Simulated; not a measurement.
Ge: single-point calculation

- system: Ge (4 atoms in the cell)
- method: DFT r2SCAN, scalar-relativistic, plane waves, PAW, no spin polarisation

The structure was made by swapping elements on the sites of another compound; it need not be a known phase. It belongs to a series of runs on one base structure; here: C -> Ge on all its sites. Figures and captions count atoms from 1; the log counts them from 0 in places.

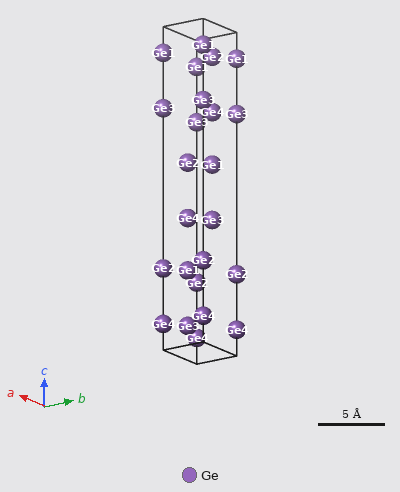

Fig. 1: The structure (spheres-only view of the cell 3 times as large as that of the calculation, set on its symmetry axes, seen at an oblique angle; atoms are numbered from 1 in the order of the input). An atom can appear more than once, as a periodic image.

**Key numbers**

| quantity | value |
| --- | --- |
| outcome | converged |
| space group (tolerance 0.01 Å) | R-3m (166) |
| electrons treated | 56 |
| free energy | −17196.5754 eV |
| Fermi energy | 8.104 eV |
| gap on the k-point mesh | 0.13 eV |
| pressure | 88.16 GPa |
| largest force (length of the vector) | 0.014 eV/Å |
| hardware | 1 thread of AMD EPYC (Zen 3), 192 GiB of memory available, shared host |
| wall time | 12 s |
| peak memory | 0.62 GiB |

**Input file**
```yaml
crystal:
  lattice:
    - [1.6397882214, 0.946732171, 9.6759066213]
    - [-1.6397882214, 0.946732171, 9.6759066213]
    - [0.0, -1.893464342, 9.6759066213]
  atoms:
    - { symbol: Ge, position: [0.9189791265, 0.9189791265, 0.9189791265] }
    - { symbol: Ge, position: [0.2523091569, 0.2523091569, 0.2523091569] }
    - { symbol: Ge, position: [0.7476908431, 0.7476908431, 0.7476908431] }
    - { symbol: Ge, position: [0.0810208735, 0.0810208735, 0.0810208735] }
basis:
  ecutwfc: 500
kpoints:
  mp_grid: { grid: [6, 6, 6] }
hamiltonian:
  xc: r2scan
scf:
  occupations: { method: gaussian, width: 0.1 }
output:
  forces: true
  stress: true
  eigenvalues: true
```

Launch command:
```bash
dft run input.yaml --threads 1 --pin off --max-ram 2560MiB --backend cpu --events-out ev --progress --plain --runs-dir out
```

**The program's output**
```
basis.fft_grid_basis auto: the FFT boxes are laid along the combinations [[1, 0, -1], [0, 1, -1], [0, 0, 1]] of the cell's own vectors, 3.280, 3.280 and 9.859 Å long. The dense box has 24×24×72 points. Along the cell's own vectors, as sized, it would have 72×72×72, 9.00 times as many. Of the 12 symmetry operations that the crystal satisfies within crystal.symmetry.tolerance (time reversal apart; of a slab, those that keep its plane) the dense box along the cell's own vectors carries 12, and the one as laid loses 8 of those. basis.fft_grid_basis: typed keeps the cell's own vectors: state it where this run's energies or levels are differenced outside the engine with another run's, or held beside a run that keeps those vectors.
Engine: dft, x86_64-unknown-linux-gnu
Pseudopotentials: kind: paw
Pseudopotential: Ge, paw, valence charge 14, recommended cutoff 500 eV (meta_gga), Ge.paw
Functional definition: r2SCAN
  parameter k0 = 0.174
  parameter k1 = 0.065
  parameter a1 = 4.9479
  exchange = r2scan_x(k0 = k0, k1 = k1, a1 = a1)
  correlation = r2scan_c
Crystal: 4 atoms, lattice volume = 90.128 Å³
Basis set: ecut = 500 eV, 2243 PW (Γ), FFT grids on a1−a3, a2−a3, a3, exchange–correlation on 96×96×288 points (64 copies of the dense FFT grid, shifted against one another)
Bands: 34, of which v1, the nominal top of the filled ones, is band 28 counted from 1 (27 counted from 0)
Symmetry: 12 space group operations
Space group: R-3m (ITA 166), of the structure as read, at distance tolerance 4.5e-5 Å
k-points: 32 of 216
Non-local potential: Ge, projectors of the file, l = 0: 2, l = 1: 2, l = 2: 3, l = 3: 1
PAW form: soft (Blöchl's): semilocal exchange-correlation on the pseudo side does not see the compensation charge
PAW frozen core: Ge, regenerated for the run's functional (the file was generated under x = pbe(κ = 0.804, μ = 0.2195149727645171), c = pbe(β = 0.06672455060314922))
PAW one-centre angular grid: Ge, 590 points (default); XC on 160 Gauss nodes
Initial density: superposition of atomic densities (neutral atoms: chi_scale 0, normalization atom), corrected by the library's trained network
Initial wavefunctions: pseudopotential atomic-orbital guess
Functional: x = r2scan, c = r2scan; τ floored in thin density (d = 2e-4 eV/Å³)
SCF iter   1: F=—  HF=-17196.499760 eV  |F-HF|=—  |Δ(HF+E_count)|=         —  Δρ=7.03e-3  dr2=4.90e-2  dr2_τ=1.02e-1  ethr=1.77e-3  ⟨swp⟩=6.2  Hψ=4280  notcnv=0  defer=1
preconditioner: auto → LDOS  [insulator: Δε(μ)=0.143 eV  Ē_g=25.636 eV  σ=0.100 eV  W_gap=0.69  n_scr=30 (ndim 8)  ℏωp=29.3 eV  f_vac=0.302  D(μ)=0.83/eV (n_scr^D=2)  ε∞_Penn≈2.3  β→1.0]
SCF iter   2: F=—  HF=-17196.608577 eV  |F-HF|=—  |Δ(HF+E_count)|=   1.09e-1  Δρ=6.71e-3  dr2=3.54e-2  dr2_τ=2.00e-4  ethr=8.76e-5  ⟨swp⟩=2.5  Hψ=2429  notcnv=0  defer=47
SCF iter   3: F=—  HF=-17196.575737 eV  |F-HF|=—  |Δ(HF+E_count)|=   3.28e-2  Δρ=1.14e-3  dr2=5.23e-4  dr2_τ=1.25e-5  ethr=6.31e-5  ⟨swp⟩=2.1  Hψ=2084  notcnv=0  defer=47
SCF iter   4: F=—  HF=-17196.575412 eV  |F-HF|=—  |Δ(HF+E_count)|=   3.25e-4  Δρ=1.40e-4  dr2=2.17e-5  dr2_τ=3.94e-7  ethr=9.33e-7  ⟨swp⟩=2.0  Hψ=1939  notcnv=0  defer=47
SCF iter   5: F=—  HF=-17196.575418 eV  |F-HF|=—  |Δ(HF+E_count)|=   6.59e-6  Δρ=4.57e-5  dr2=7.64e-6  dr2_τ=7.53e-8  ethr=3.87e-8  ⟨swp⟩=3.0  Hψ=2103  notcnv=0  defer=47
SCF iter   6: F=-17196.575417 eV  HF=-17196.575417 eV  |F-HF|=7.22e-8  |Δ(HF+E_count)|=   1.46e-6  Δρ=1.20e-5  dr2=6.87e-8  dr2_τ=3.38e-9  ethr=1.79e-10  ⟨swp⟩=8.9  Hψ=5496  notcnv=0
SCF 1 converged in 6 iterations: F = -17196.575417 eV  dr2 = 6.87e-8
  greatest PAW one-centre occupation: 0.999 electrons in one spin orbital (limit 2), on the Ge atom at site 2 (counted from 0), in its partial waves of l = 2
SCF converged after 6 iterations
Free energy (F): -17196.575417 eV
Harris-Foulkes:  -17196.575417 eV  (|F-HF|=7.22e-8)
Internal energy: -17196.569059 eV  (E = F + TS)
E sigma→0 (E₀):  -17196.572238 eV
Entropy (-TS):   -0.006358 eV (-1.589 meV/atom)
Fermi energy:    8.104053 eV
--- Per-component energies (eV) ---
  E_band       = -702.055487
  E_kinetic    = 485.622134
  E_local      = -13080.049602  (includes V_loc(G=0)·N_el)
  E_nonlocal   = 1695.431285
  E_hartree    = 5888.316527
  E_xc         = -296.595999
  E_vxc        = -300.272276  (∫ρ·V_xc dr)
  E_paw        = -8133.102071  (= ΣΔE_a)
  E_vpaw       = -1296.568220  (= ΣTr[D̂ρ^β])
  E_aug_tail   = 0.000044  (compensation charges beyond the density's cutoff)
  E_vtau       = 17.164146  (kinetic-family band-sum trace: ∫τ·v_τ [+ j·A + Jᵃ·Aᵃ] dr)
  E_ewald      = -3751.848315
  E_core_change = -4.343063  (= ΣΔE_core)
  E_smearing   = -0.006358  (= −TS)
  E_closure    = -0.000000  (closes the sum)
  Σ components = -17196.575417   (vs F -17196.575417, Δ=0.00e0)
--- Forces (eV/Å), atoms counted from 1 ---
  atom   1  Ge     0.00000000    -0.00000000     0.01367527
  atom   2  Ge     0.00000000     0.00000000    -0.00555528
  atom   3  Ge     0.00000000    -0.00000000     0.00555528
  atom   4  Ge     0.00000000     0.00000000    -0.01367527
  max |Σ_I F_I| component: 1.73e-18 eV/Å
--- Stress (GPa, compression-positive) ---
      132.765418      -0.000000       0.000000
        0.000000     132.765418      -0.000000
        0.000000      -0.000000      -1.038139
  P = ⅓ Tr σ = 88.1642 GPa (881.642 kbar)
--- Band table (eV; the first three rows and the last of 32) ---
  k-point 0: bands = ["-18.6654", "-18.6652", "-18.4772", "-18.4772", "-18.4772", "-18.4772", "-18.2580", "-18.2580", "-18.2580", "-18.2580", "-17.8974", "-17.8974", "-17.8974", "-17.8974", "-17.4340", "-17.4340", "-17.4340", "-17.4340", "-17.2923", "-17.2923", "-8.0881", "-8.0333", "2.0313", "2.8137", "8.0125", "8.0125", "8.0132", "8.0132", "9.9146", "13.6873", "13.6873", "13.6906", "13.6906", "14.4519"]
  k-point 1: bands = ["-18.7460", "-18.7459", "-18.6827", "-18.6827", "-18.5736", "-18.5735", "-18.2852", "-18.2851", "-18.2298", "-18.2297", "-17.6889", "-17.6888", "-17.6394", "-17.6394", "-17.4814", "-17.4813", "-17.4084", "-17.4084", "-17.2866", "-17.2866", "-7.5871", "-7.5340", "2.6042", "3.3760", "4.9283", "4.9508", "6.7097", "6.7201", "10.4433", "12.7506", "12.7844", "14.7490", "15.8332", "15.9313"]
  k-point 2: bands = ["-18.9890", "-18.9890", "-18.9196", "-18.9196", "-18.5280", "-18.5279", "-18.3351", "-18.3351", "-18.1628", "-18.1627", "-17.5859", "-17.5858", "-17.5162", "-17.5161", "-17.3614", "-17.3614", "-17.2947", "-17.2947", "-17.1889", "-17.1888", "-6.0672", "-6.0188", "0.5419", "0.5761", "4.2469", "4.9688", "5.0973", "5.1063", "11.3398", "11.5353", "11.5755", "11.9171", "12.0923", "15.9434"]
  k-point 31: bands = ["-18.6653", "-18.6653", "-18.4772", "-18.4772", "-18.4772", "-18.4772", "-18.2581", "-18.2581", "-18.2580", "-18.2580", "-17.8974", "-17.8974", "-17.8974", "-17.8974", "-17.4340", "-17.4340", "-17.4340", "-17.4340", "-17.2924", "-17.2922", "-8.0683", "-8.0536", "2.3225", "2.4575", "8.0047", "8.0047", "8.0210", "8.0210", "11.3748", "11.4636", "13.6695", "13.6695", "13.7086", "13.7086"]
```

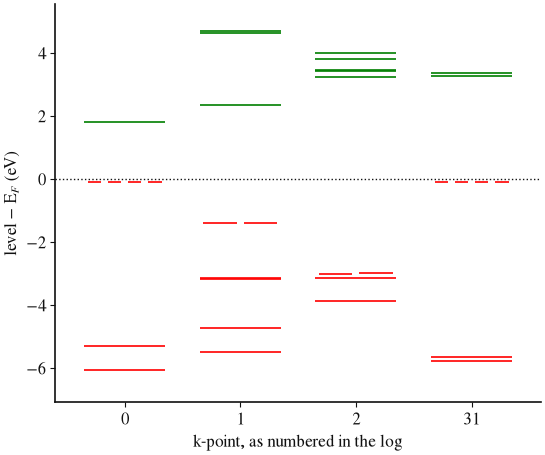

Fig. 2: Kohn–Sham levels near the Fermi level (dotted) at the few k-points that the log prints; levels within 0.02 eV of each other stand side by side. Among these points the highest filled and lowest empty levels are 1.89 eV apart; the gap on the full mesh, 0.13 eV, has an edge at a point that isn't printed.
